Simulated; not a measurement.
**Single-point calculation, with input and output: NiC₂₄ (part 2 of 2)**

Continued. System: NiC₂₄ (slab, 25 atoms in the cell). Method: DFT PBE+D3(BJ), scalar-relativistic, plane waves, PAW, spin-polarised; cutoff 420 eV, 6×6×1 k-mesh, Gaussian smearing of 0.05 eV, collinear spins. The structure derives from an entry of the Crystallography Open Database. It belongs to a series of runs on one base structure; here: Ni lifted by +0.30 A from its best place.

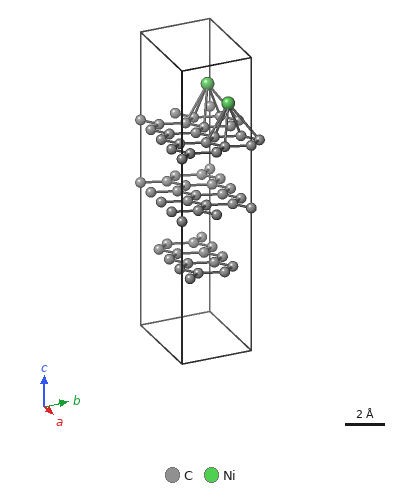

Figure 1. The structure (ball-and-stick view of the 2 × 1 repeat of the cell, with the vacuum cut short, seen slightly off an axis; bonded neighbours outside the cell are drawn too). An atom can appear more than once, as a periodic image.

```
WARN: The output density's exchange-correlation potential varies sharply where the density is thin. Do not read a vacuum level from v_tot or v_xc, or from such a field of the output density. On a cell that repeats whose density bears no net charge and no dipole along the vacuum's axis use v_es (v_loc + v_h of the components); under efield.dipole_correction with no amplitude use v_es + v_field, which holds any external_charges[].barrier, or the levels of the report's work_function block, which leave it out; under a non-zero efield.amplitude the vacuum is tilted and has no level; on a cell that repeats and bears such a dipole with no correction it is tilted too, and efield.dipole_correction with no amplitude gives each side of its ramp a level where efield: is served; in a cell that repeats whose density bears a net charge (total_charge, or a fill off its count) it is curved and has none; of a slab under crystal.periodic whose density bears no net charge use v_es, which has a level on each side, short of where the two are joined; of another it falls or rises all the way out and has none; of a slab beside external_charges read slab_vacuum_level instead, which it has where they leave it neutral. The grid or the basis barely resolves most such structure, and the values can differ between equally converged runs; as a rule a tighter scf.convergence.dr2_threshold does not remove it. Where the density itself ripples (under the LDA too) a higher basis.ecutwfc lessens it. The files hold the spikes' plane waves up to the density's cutoff. Files: v_tot_of_output_density and the like, and their columns of v_z.tsv (output.write_potential); v_xc_of_output_density and the like, and their columns of v_comp_z.tsv (output.write_potential_components). Measured: with its Gaussian average of σ = 0.25 Å subtracted twice, the exchange-correlation potential is over 0.1 eV at 1538 of the grid points where the equally averaged density (valence and model cores) is under 1e-3 e/Å³, and 1.43 eV at the most among them, at an averaged density of 1.1e-7 e/Å³. The input density's (outcome.potential() and, of a run that writes arrays, v_tot and v_xc) is over 0.1 eV, so measured, at 684 points of its own thin density, 0.501 eV at the most. See output.write_potential in the manual, Limitations
SCF converged after 32 iterations
Magnetization: 0.3688 μB (57.1844 up, 56.8156 down)
Absolute magnetization: 0.5714 μB (∫|ρ↑−ρ↓|, with the PAW one-centre terms)
Spin contamination: 0.0620 ħ² per cell (⟨S²⟩ above its minimum at these occupations)
Per-site moments (μB) at R_I (Å): [(8.867614127115434e-5, 0.5870691369121843), (8.867614127111384e-5, 0.5870691369121841), (8.706608078172104e-5, 0.5870691369121843), (8.607077263664442e-5, 0.5870691369121842), (-6.285634898233658e-5, 0.5870691369121841), (-6.462521103619385e-5, 0.5870691369121843), (-6.36486880777015e-5, 0.5870691369121842), (-6.364868807773206e-5, 0.5870691369121842), (0.0008470816107579642, 0.5870691369174318), (0.0008470816107579768, 0.5870691369174315), (0.0007775032264151657, 0.5870691369174317), (0.0009106358569428762, 0.5870691369174315), (-0.0020056397306473057, 0.5870691369174315), (-0.0019423289644132874, 0.5870691369174317), (-0.001916161412572447, 0.5870691369174315), (-0.001916161412572439, 0.5870691369174318), (0.0013957571438722159, 0.5870691369186305), (0.001395757143872213, 0.5870691369186308), (3.4563204379931586e-5, 0.5870691369186307), (-0.004180442039427126, 0.5870691369186308), (0.00033657177881984306, 0.5870691369186308), (-0.004999018712820132, 0.5870691369186307), (-0.00011033776031878967, 0.5870691369186308), (-0.00011033776031876682, 0.5870691369186305), (0.387622016688735, 0.9255399273587366)]
Free energy (F): -11861.593719 eV
Harris-Foulkes:  -11861.593719 eV  (|F-HF|=1.63e-9)
Internal energy: -11861.583953 eV  (E = F + TS)
E sigma→0 (E₀):  -11861.588836 eV
Entropy (-TS):   -0.009766 eV (-0.391 meV/atom)
Fermi energy:    0.912149 eV
Dipole field:    D = 0.026761 V/Å  (p = 0.080002 e·Å, saw-weighted, corrected)
Work function:   Φ+ = 3.5814 eV   Φ− = 4.2691 eV
Levels:          The Fermi level and band energies are counted from a zero that moves with the ramp; work functions are not
--- Per-component energies (eV) ---
  E_band       = -1380.493561
  E_kinetic    = 2470.257368
  E_local      = -86951.365771  (includes V_loc(G=0)·N_el)
  E_nonlocal   = 1312.102186
  E_hartree    = 42020.418766
  E_xc         = -1233.018998
  E_vxc        = -1530.502017  (∫ρ·V_xc dr)
  E_paw        = -4032.382229  (= ΣΔE_a)
  E_vpaw       = -722.274676  (= ΣTr[D̂ρ^β])
  E_aug_tail   = 0.000684  (compensation charges beyond the density's cutoff)
  E_efield     = 0.001070  (sawtooth field / dipole correction)
  E_vefield    = 0.448549  (∫n·V_field dr)
  E_ewald      = 34555.786103
  E_disp       = -3.383133  (pairwise vdW)
  E_smearing   = -0.009766  (= −TS)
  E_closure    = 0.000000  (closes the sum)
  Σ components = -11861.593719   (vs F -11861.593719, Δ=0.00e0)
--- Forces (eV/Å), atoms counted from 1 ---
  atom   1  C      0.00005768    -0.00005582     0.01124036
  atom   2  C     -0.00001950     0.00007787     0.01124036
  atom   3  C     -0.00024528    -0.00014161     0.01134918
  atom   4  C     -0.00015096    -0.00008716     0.01087641
  atom   5  C      0.00005994     0.00003461    -0.01740789
  atom   6  C      0.00018417     0.00010633    -0.01732415
  atom   7  C      0.00015369    -0.00003289    -0.01748968
  atom   8  C      0.00004836     0.00014955    -0.01748968
  atom   9  C     -0.00452837    -0.00253022     0.00202982
  atom  10  C     -0.00445542    -0.00265657     0.00202982
  atom  11  C      0.00357997     0.00206690     0.01182105
  atom  12  C      0.00371673     0.00214585     0.00570779
  atom  13  C      0.00016323     0.00009424    -0.01252371
  atom  14  C      0.00569163     0.00328606    -0.00338968
  atom  15  C      0.00137931    -0.00568877     0.00092663
  atom  16  C     -0.00423696     0.00403890     0.00092663
  atom  17  C     -0.16683743     0.32983918     0.46359337
  atom  18  C      0.20223040    -0.30940504     0.46359337
  atom  19  C      0.35387381     0.20430914    -0.03392679
  atom  20  C     -0.33925354    -0.19586812    -0.08002325
  atom  21  C     -0.19397218    -0.11198989     0.64267296
  atom  22  C     -0.25194314    -0.14545944    -0.11631335
  atom  23  C      0.45178944    -0.03816676     0.06351852
  atom  24  C      0.19284133     0.41034451     0.06351852
  atom  25  Ni    -0.25012687    -0.14441081    -1.44915525
  max |Σ_I F_I| component: 1.36e-6 eV/Å
--- Stress (GPa, compression-positive) ---
        0.730448       0.034231      -0.147719
        0.034231       0.690921      -0.085286
       -0.147719      -0.085286      -0.812370
  P = ⅓ Tr σ = 0.2030 GPa (2.030 kbar)
--- Band table (eV; the first three rows and the last of 26) ---
  k-point 0 ↑: bands = ["-101.2483", "-61.8755", "-61.6493", "-61.6214", "-19.1854", "-18.7223", "-18.5616", "-14.0153", "-13.9893", "-13.7308", "-13.4458", "-13.4455", "-13.4451", "-13.3593", "-13.3593", "-13.3592", "-13.0002", "-12.8083", "-12.8012", "-12.4022", "-12.4007", "-12.4004", "-12.3267", "-12.3266", "-12.3264", "-7.7739", "-7.0466", "-6.1541", "-6.0575", "-6.0138", "-6.0085", "-5.5775", "-5.5773", "-5.5772", "-5.5124", "-5.5124", "-5.5124", "-2.7016", "-2.6887", "-2.5696", "-2.5540", "-2.1835", "-2.1834", "-2.1248", "-2.1247", "-1.9502", "-1.7039", "-1.6964", "-1.6486", "-1.3331", "-1.3275", "-1.3082", "-0.1303", "-0.0632", "-0.0628", "0.3355", "0.3968", "0.4719", "2.0068", "2.1850", "2.2003", "2.4647", "2.5115", "2.5171", "2.7819", "2.7829", "2.7880", "4.2317", "4.4738", "5.2760", "5.7802", "6.8130", "7.1879", "7.5696", "7.6460", "7.7527", "7.8409", "7.9279", "8.1743", "8.1750", "8.1790", "8.3763", "8.3765"]
  k-point 1 ↑: bands = ["-101.2483", "-61.8755", "-61.6493", "-61.6214", "-19.0215", "-18.5577", "-18.3983", "-15.2006", "-14.7262", "-14.5984", "-14.3610", "-14.2442", "-13.8535", "-13.8525", "-13.7374", "-13.7372", "-12.2524", "-12.1776", "-11.7495", "-11.7490", "-11.6485", "-11.6484", "-11.3505", "-10.9070", "-10.8058", "-7.5768", "-6.8512", "-6.5365", "-6.4984", "-6.0633", "-6.0632", "-5.9948", "-5.9948", "-5.9626", "-5.8611", "-5.4143", "-5.3495", "-3.3994", "-3.2409", "-2.9679", "-2.8368", "-2.7762", "-2.7198", "-2.6171", "-2.5234", "-2.4636", "-2.2471", "-1.9460", "-1.8493", "-1.7866", "-1.3433", "-1.3212", "-0.1359", "-0.0530", "0.1031", "0.2393", "0.3755", "0.6928", "2.3321", "2.4191", "2.7101", "2.7329", "3.0726", "3.0860", "3.0997", "3.4992", "3.9549", "4.4482", "4.6950", "5.4936", "5.9523", "6.3025", "7.0923", "7.3302", "7.4143", "7.8824", "8.2604", "8.4520", "8.4709", "8.4984", "8.8089", "8.9055", "8.9083"]
  k-point 2 ↑: bands = ["-101.2483", "-61.8755", "-61.6493", "-61.6214", "-18.5326", "-18.0657", "-17.9103", "-16.5897", "-16.1282", "-15.9885", "-14.7678", "-14.6829", "-14.2736", "-14.2728", "-14.1497", "-14.1496", "-11.0625", "-11.0115", "-10.5768", "-10.5765", "-10.4814", "-10.4814", "-9.2524", "-8.7991", "-8.7092", "-7.6972", "-7.6526", "-7.2118", "-7.2118", "-7.1366", "-7.1366", "-6.9880", "-6.2684", "-5.4035", "-5.3815", "-4.9565", "-4.9393", "-4.8750", "-4.7089", "-4.4806", "-4.4135", "-4.0413", "-3.7643", "-3.3193", "-3.2601", "-3.2576", "-2.9044", "-2.5498", "-2.0719", "-2.0051", "-1.4206", "-1.3936", "-0.1122", "0.0337", "0.1301", "0.2093", "0.3553", "1.2286", "2.8960", "2.9352", "3.2506", "3.2612", "3.6113", "3.6158", "4.5947", "5.0882", "5.2690", "5.3645", "5.6272", "6.0472", "6.1601", "6.6464", "6.8532", "7.6344", "7.7588", "7.9805", "8.0369", "8.1099", "8.3580", "8.5060", "8.6826", "8.7356", "8.8629"]
  k-point 12 ↓: bands = ["-100.7894", "-61.3972", "-61.2428", "-61.1598", "-17.8269", "-17.6093", "-17.2555", "-17.2497", "-17.1044", "-17.1024", "-14.9068", "-14.8498", "-14.4237", "-14.4228", "-14.2971", "-14.2969", "-10.1891", "-10.1301", "-9.6924", "-9.6924", "-9.6185", "-9.6185", "-8.5960", "-8.5731", "-8.1165", "-8.1161", "-8.0484", "-8.0484", "-7.0799", "-7.0039", "-6.5887", "-6.5884", "-6.5098", "-6.5097", "-6.1740", "-5.8877", "-5.3514", "-5.2584", "-4.7369", "-4.5721", "-4.4892", "-4.4534", "-4.2051", "-4.2021", "-4.1396", "-4.1394", "-2.9628", "-2.6922", "-2.1597", "-2.1077", "-1.4655", "-1.4464", "0.3046", "0.3436", "0.3585", "0.5421", "0.8702", "1.8342", "3.1268", "3.2282", "3.5362", "3.5588", "3.8295", "3.8500", "4.0008", "6.1460", "6.3530", "6.4561", "6.4670", "6.7334", "7.1785", "7.3528", "7.5185", "7.5419", "7.6249", "7.7935", "7.9662", "7.9949", "8.1062", "8.2580", "8.2690", "8.3684", "8.5131"]
--- Löwdin populations: 25 sites ---
  site symbol       q [e]    m [muB]
     0      C      3.9644     0.0002
     1      C      3.9644     0.0002
     2      C      3.9644     0.0002
     3      C      3.9644     0.0002
     4      C      3.9593    -0.0002
     5      C      3.9593    -0.0002
     6      C      3.9593    -0.0002
     7      C      3.9593    -0.0002
     8      C      3.9681     0.0023
     9      C      3.9681     0.0023
    10      C      3.9691     0.0021
    11      C      3.9680     0.0023
    12      C      3.9699    -0.0052
    13      C      3.9699    -0.0050
    14      C      3.9710    -0.0050
    15      C      3.9710    -0.0050
    16      C      4.0049     0.0037
    17      C      4.0049     0.0037
    18      C      3.9898     0.0010
    19      C      3.9838    -0.0118
    20      C      4.0144     0.0022
    21      C      3.9872    -0.0143
    22      C      3.9974    -0.0003
    23      C      3.9974    -0.0003
    24     Ni     17.5839     0.3975
  spilling = 0.008654 (of n_electrons = 114.000000)
```

## File populations.tsv
```
# site	symbol	l	j	q_up	q_dn
# orbitals = lowdin
# n_electrons = 114.000000
# spilling = 0.008654
0	C	0_2S	-	0.453896	0.453885
0	C	1_2P	-	1.528432	1.528214
1	C	0_2S	-	0.453896	0.453885
1	C	1_2P	-	1.528432	1.528214
2	C	0_2S	-	0.453897	0.453885
2	C	1_2P	-	1.528434	1.528217
3	C	0_2S	-	0.453896	0.453884
3	C	1_2P	-	1.528432	1.528219
4	C	0_2S	-	0.454355	0.454365
4	C	1_2P	-	1.525191	1.525351
5	C	0_2S	-	0.454356	0.454366
5	C	1_2P	-	1.525200	1.525363
6	C	0_2S	-	0.454354	0.454365
6	C	1_2P	-	1.525186	1.525347
7	C	0_2S	-	0.454354	0.454365
7	C	1_2P	-	1.525186	1.525347
8	C	0_2S	-	0.454317	0.454149
8	C	1_2P	-	1.530872	1.528784
9	C	0_2S	-	0.454317	0.454149
9	C	1_2P	-	1.530872	1.528784
10	C	0_2S	-	0.454363	0.454203
10	C	1_2P	-	1.531217	1.529313
11	C	0_2S	-	0.454317	0.454144
11	C	1_2P	-	1.530862	1.528701
12	C	0_2S	-	0.453905	0.454147
12	C	1_2P	-	1.528460	1.533372
13	C	0_2S	-	0.453916	0.454152
13	C	1_2P	-	1.528495	1.533294
14	C	0_2S	-	0.453963	0.454196
14	C	1_2P	-	1.529005	1.533791
15	C	0_2S	-	0.453963	0.454196
15	C	1_2P	-	1.529005	1.533791
16	C	0_2S	-	0.455147	0.454604
16	C	1_2P	-	1.549133	1.545969
17	C	0_2S	-	0.455147	0.454604
17	C	1_2P	-	1.549133	1.545969
18	C	0_2S	-	0.454107	0.454134
18	C	1_2P	-	1.541304	1.540275
19	C	0_2S	-	0.451303	0.451753
19	C	1_2P	-	1.534668	1.546035
20	C	0_2S	-	0.455244	0.454719
20	C	1_2P	-	1.553029	1.551378
21	C	0_2S	-	0.450936	0.451502
21	C	1_2P	-	1.535504	1.549276
22	C	0_2S	-	0.454107	0.454078
22	C	1_2P	-	1.544435	1.544791
23	C	0_2S	-	0.454107	0.454078
23	C	1_2P	-	1.544435	1.544791
24	Ni	0_3S	-	0.999651	0.999646
24	Ni	0_4S	-	0.247374	0.253941
24	Ni	1_3P	-	2.999017	2.998877
24	Ni	2_3D	-	4.744682	4.340737
```

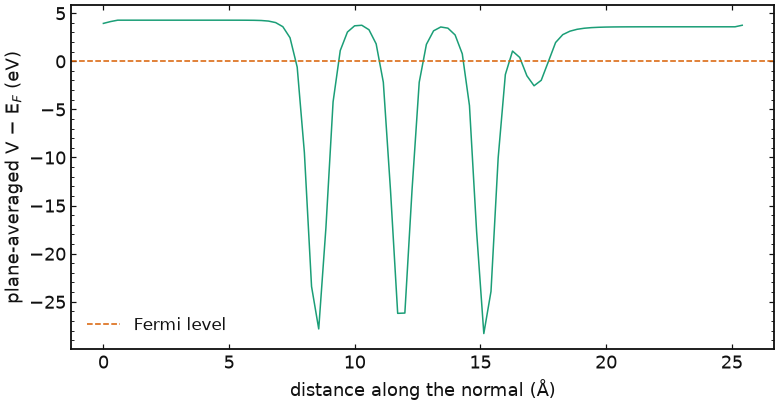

Figure 2. Plane average of the electrostatic potential energy of an electron across the cell, from the Fermi level. The vacuum level lies 3.58 eV above the Fermi level on the upper side and 4.27 eV on the lower.

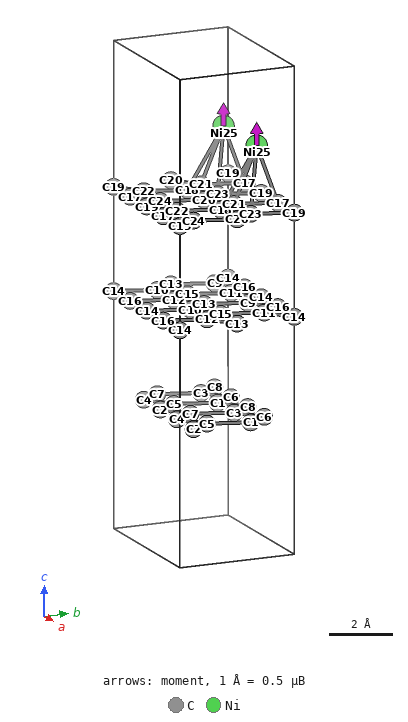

Figure 3. Magnetic moments of the sites as pink arrows (ball-and-stick view of the 2 × 1 repeat of the cell, with the vacuum cut short, seen slightly off an axis; atoms are numbered from 1 in the order of the input); small moments hardly show. The run is collinear, so the axis drawn is arbitrary. Site moments: Ni25 (0.39 μB). They are counted near the atoms and needn't add up to the moment of the cell.

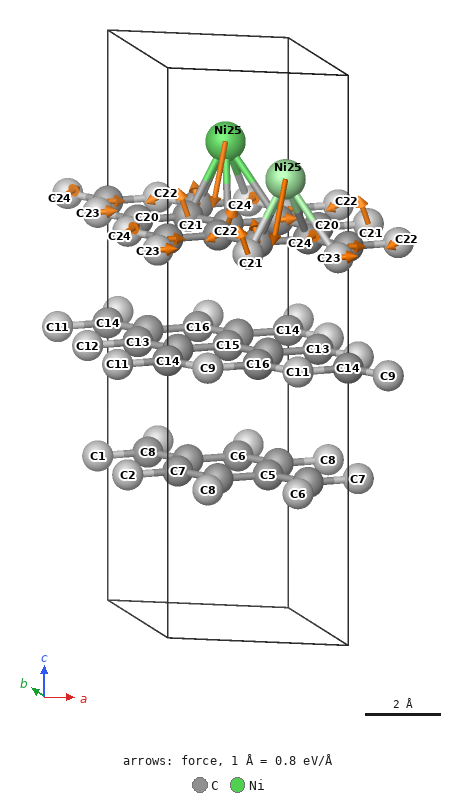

Figure 4. Forces on the atoms as orange arrows (ball-and-stick view of the cell of the calculation, with the vacuum cut short, seen slightly off an axis; neighbours outside the cell are drawn fainter; atoms are numbered from 1 in the order of the input); the smallest are left out. The largest act on Ni25 (1.48 eV/Å); C21 (0.68 eV/Å); C17, C18 (0.59 eV/Å); C23, C24 (0.46 eV/Å). The geometry is not a stationary point of this energy.

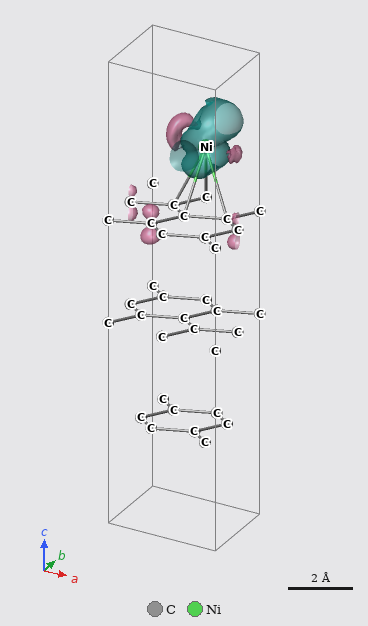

Figure 5. Isosurfaces of the spin density (up minus down) at +0.008 (teal) and −0.008 e/Å³ (pink), seen slightly off an axis. Sticks mark near contacts. The largest spin moments sit on Ni: +0.4 μB in one cell of 25 atoms. The cell of the calculation (25 atoms) carries 0.4 μB net. The plotted fields are those of the smooth pseudo-waves, so they aren't physical inside the PAW spheres.

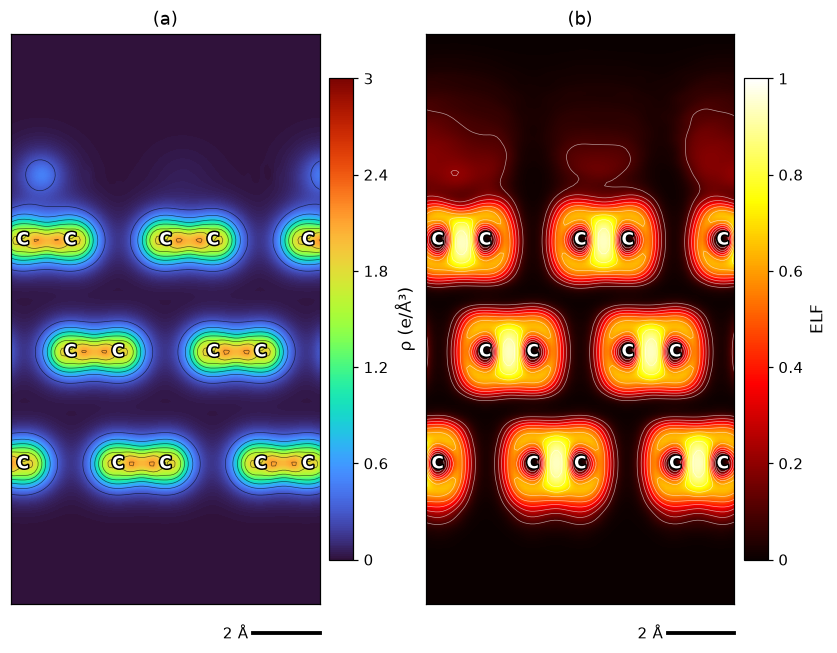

Figure 6. (a) valence charge density (pseudo); (b) ELF on the (110) plane of the calculation cell, a cut from vacuum to vacuum. The density dies away to nearly zero in the vacuum.

Time and hardware: the PBE+D3(BJ) single point behind this (25 atoms in its input) took 1.7 min (wall time) on 4 threads of Arm Neoverse V2, with a peak memory of 1.8 GiB. Command: `dft run input.yaml --threads 4 --pin off --max-ram 10240MiB --backend cpu --events-out ev --progress --plain --runs-dir out`. The host was shared, and the program was a development build.
